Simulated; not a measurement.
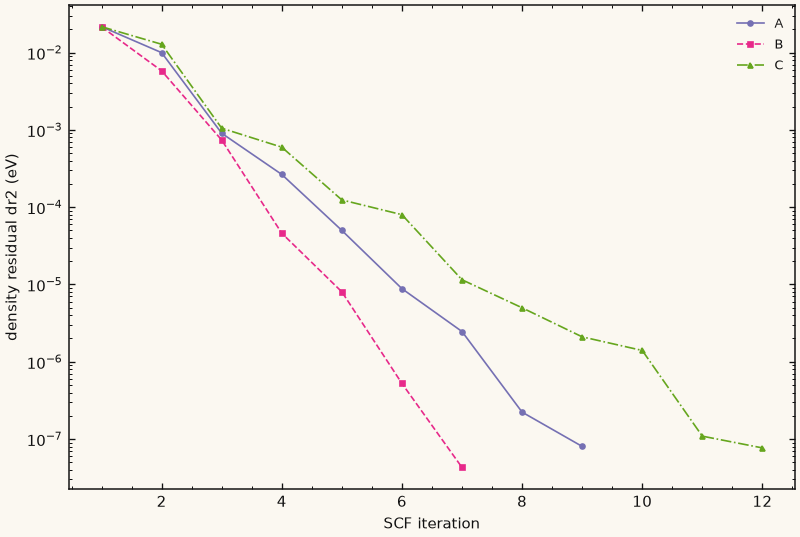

Convergence of one system under several settings.
The run: TlAgTe (Pnma, 12 atoms in the cell), by DFT, PBE, PAW, plane waves, scalar-relativistic; cutoff 420 eV, 3×5×3 k-mesh, Fermi–Dirac smearing of 0.05 eV.
All start from atomic densities corrected by a trained network.

A: Broyden, beta 0.5, preconditioner kerker
B: default SCF settings
C: Broyden, beta 0.1, history 3, no preconditioner

Question: How did each run end?

Answer: Run B converged in 7 iterations. Run A converged in 9 iterations. Run C converged in 12 iterations.

Question: Which setting needs the fewest iterations here?

Answer: Run B (default SCF settings), with 7 against 9 for the next.

The converged runs agree in energy within 1 meV per atom.

Time and hardware: 3 timed runs behind this (inputs of 12 atoms) took 16 to 24 s of wall time each, on 2 threads of Arm Neoverse V1. The hosts were shared with other jobs. The program was a development build.
